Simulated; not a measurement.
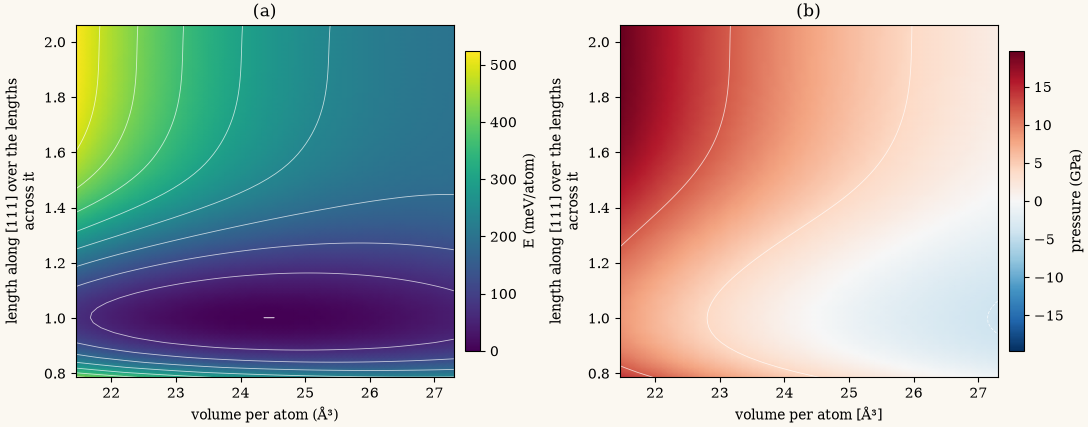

CaHg (Pm-3m, No. 221; 2 atoms in the cell). The energy is mapped over volume and the cell's shape. First axis: volume per atom. Second axis: length along [111] over the lengths across it, relative to the cubic cell. Nothing is relaxed (symmetry fixes all fractional coordinates). Grid: 7 × 9 points. Points are written as (first, second). All energies are given in meV/atom relative to the lowest grid point. Method: DFT LDA, scalar-relativistic, plane waves, PAW. Settings: cutoff 420 eV, k-mesh 14×14×14, gaussian smearing 0.15 eV, no spin polarisation.

Panel (a) is the energy and panel (b) the computed pressure on the same grid.

The picture shows a smooth colour map with a few white contour lines. Between grid points the surface is interpolated.

### How does the pressure vary over the map, and what is it at the lowest grid point?

It runs from −4.2 GPa at (27.30 Å³, 1.000) to 19.7 GPa at (21.45 Å³, 2.062). At the lowest grid point, (24.38 Å³, 1.000), it is 0.1 GPa. The pressure is minus the slope of the energy with volume, so it vanishes at the true minimum, which need not be a grid point.

Time and hardware: the run behind this (2 atoms in its input) took 22 min of wall time on one thread of Arm Neoverse N1. Launch command: `dft run input.yaml --threads 1 --pin off --max-ram 2048MiB --backend cpu --events-out ev --progress --plain --runs-dir out`. The host was shared, so the time is rough. The program was a development build.
